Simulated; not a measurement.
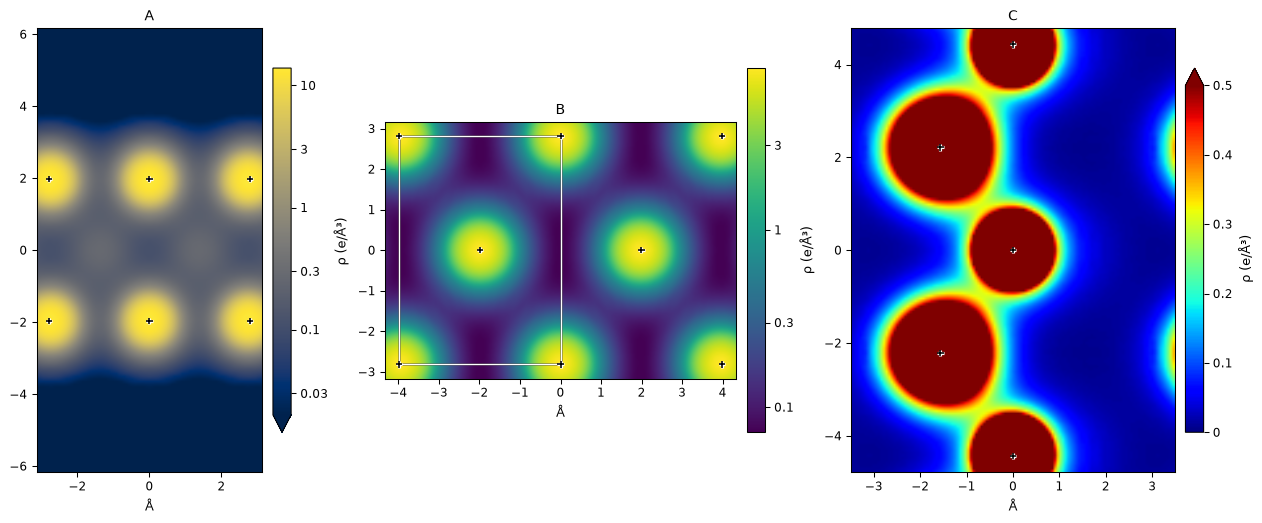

The valence pseudo-density of 3 systems, each on a plane through atoms (crosses mark nuclei in the plane).

Method: DFT PBE, scalar-relativistic, plane waves, PAW.

System 1: Bi, the (011) plane of the conventional cell. Space group Im-3m; a cell that goes back to a database of computed crystals (as listed there, or changed since), not necessarily the ambient phase; computed without spin polarisation.

```xyz
2
Lattice="3.9836 0.0000 0.0000 0.0000 3.9836 0.0000 0.0000 0.0000 3.9836" Properties=species:S:1:pos:R:3 pbc="T T T"
Bi    0.0000    0.0000    0.0000
Bi    1.9918    1.9918    1.9918
```

System 2: CuI, the (101) plane of the conventional cell. Space group F-43m; changed on purpose from its base cell (volume × 1.10); computed pressure about −3 GPa in this cell; computed without spin polarisation.

```
CELL_PARAMETERS angstrom
6.27421 0.00000 0.00000
0.00000 0.00000 -6.27421
0.00000 6.27421 0.00000
ATOMIC_POSITIONS crystal
Cu 0.25000 0.75000 0.25000
Cu 0.75000 0.75000 0.75000
Cu 0.75000 0.25000 0.25000
Cu 0.25000 0.25000 0.75000
I 0.50000 0.50000 0.00000
I 0.00000 0.50000 0.50000
I 0.00000 0.00000 0.00000
I 0.50000 0.00000 0.50000
```

System 3: Pd (slab), the (100) plane of the calculation cell, a cut from vacuum to vacuum. 

```
Pd
1.0
     2.78768    0.00000    0.00000
     0.00000    2.78768    0.00000
     0.00000    0.00000   18.94238
Pd
3
Direct
  0.50000 0.50000 0.39594
  0.00000 0.00000 0.50000
  0.50000 0.50000 0.60406
```

**Which map belongs to which system?**

Panel A is system 3, Pd: the plane holds Pd. Pd–Pd (2.79 Å): ρ at the midpoint is about 0.27 e/Å³. Panel B is system 1, Bi: the plane holds Bi. Bi–Bi (3.45 Å): ρ at the midpoint is about 0.15 e/Å³. Panel C is system 2, CuI: the plane holds Cu and I. Cu–I (2.72 Å): ρ is about 0.35 e/Å³ halfway, with its minimum of 0.31 e/Å³ about 1.2 Å from Cu.

Wall time of the runs: PBE single point (2 runs, 2 to 3 atoms), 2 to 14 s each; PBE cell relaxation, 15 s. They ran on one thread of AMD EPYC 9R45 (Zen 5) or Intel Xeon Platinum 8259CL (Skylake/Cascade Lake). Launch command: `dft run input.yaml --threads 1 --pin off --max-ram 2560MiB --backend cpu --events-out ev --progress --plain --runs-dir out`. The times give a sense of scale, and aren't a controlled comparison. The hosts were shared with other jobs. The program was a development build.
